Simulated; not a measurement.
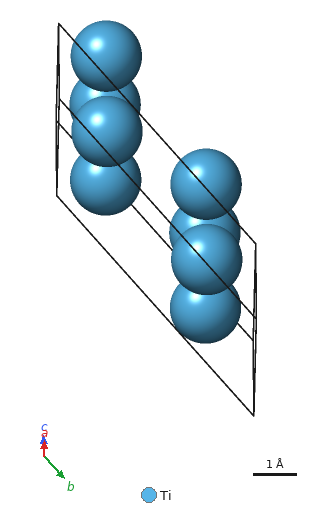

Starting structure of solid Ti (set up in C2/m). A spheres-only model of the cell of the calculation, repeated 1 × 1 × 2 with one cell outlined, seen from a free direction.

Case: film's bulk on the substrate's plane, third vector and atoms relaxed.

Computed with an electronic-structure code, DFT r2SCAN, scalar-relativistic, plane waves, PAW.

Input
```yaml
crystal:
  lattice:
    - [5.6661215996, 0.0, 0.0]
    - [-2.8330607998, 6.3349165327, 0.0]
    - [-1.4165303999, -1.7295075195, 1.8390039321]
  atoms:
    - { symbol: Ti, position: [0.5833333333, 0.25, 0.8333333333] }
    - { symbol: Ti, position: [0.0833333333, 0.25, 0.8333333333] }
    - { symbol: Ti, position: [0.9166666667, 0.75, 0.1666666667] }
    - { symbol: Ti, position: [0.4166666667, 0.75, 0.1666666667] }
basis:
  ecutwfc: 500
kpoints:
  mp_grid: { grid: [7, 6, 18] }
hamiltonian:
  xc: r2scan
scf:
  occupations: { method: gaussian, width: 0.1 }
output:
  forces: true
  stress: true
  eigenvalues: true
relax:
  adjacent_minimum: "off"
  f_tol: 0.01
  max_steps: 50
  cell: { fix: [a, b, gamma], stress_tol: 0.1 }
```

Launched with:
```bash
dft run input.yaml --threads 8 --pin off --max-ram 20480MiB --backend cpu --events-out ev --progress --plain --runs-dir out
```

Where does the relaxation end?

Answer. The largest moves relative to the cell, 0.006 Å, are those of Ti1, Ti2, Ti3 and Ti4. Ti2 goes roughly along [0 1 −3]. The drawn cell changes as follows: a unchanged at 5.666 Å, b unchanged at 6.940 Å, c 2.895 → 2.892 Å (−0.1 %), α 110.2° → 110.5°; the volume changes by −0.8 %. Some distances before and after: Ti1–Ti3 3.078 → 3.047 Å, Ti1–Ti3 (another image) 2.960 → 2.942 Å, Ti1–Ti3 (another image) 2.662 → 2.650 Å, Ti1–Ti4 2.751 → 2.744 Å. The space group, which depends on the tolerance, stays C2/m (No. 12). After 3 accepted moves (4 points after the start) the energy has fallen by 0.9 meV per atom. Largest force component: 0.023 eV/Å at the start, 0.009 eV/Å at the end. Pressure: 5.49 GPa at the start and 6.61 GPa at the end. The SCF was repeated once at an unchanged geometry on a basis and grid sized afresh for the cell, which shifted the energy by 0.1 meV per atom at most. Cost: 38 s on 8 threads of Intel(R) Xeon(R) 6975P-C (Granite Rapids) (shared host), peak memory 1.4 GiB.

History of the run:

```
step  E − E(0), meV/atom  largest force component, eV/Å  pressure, GPa  volume, Å³/atom                      note
   0                0.00                         0.0234           5.49           16.502                          
   1               -0.50                         0.0100           7.60           16.255                          
   2               -0.90                         0.0122           6.63           16.366                          
   3               -0.92                         0.0090           6.61           16.368                          
   4               -0.85                         0.0090           6.61           16.368  same geometry, new basis
```

The end point in the same view:

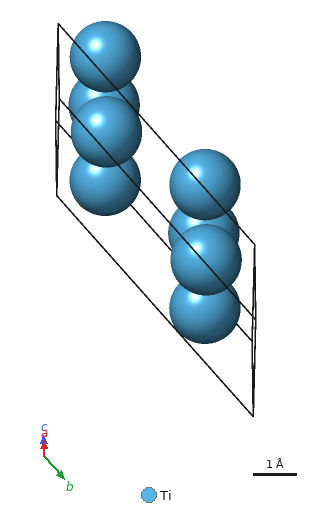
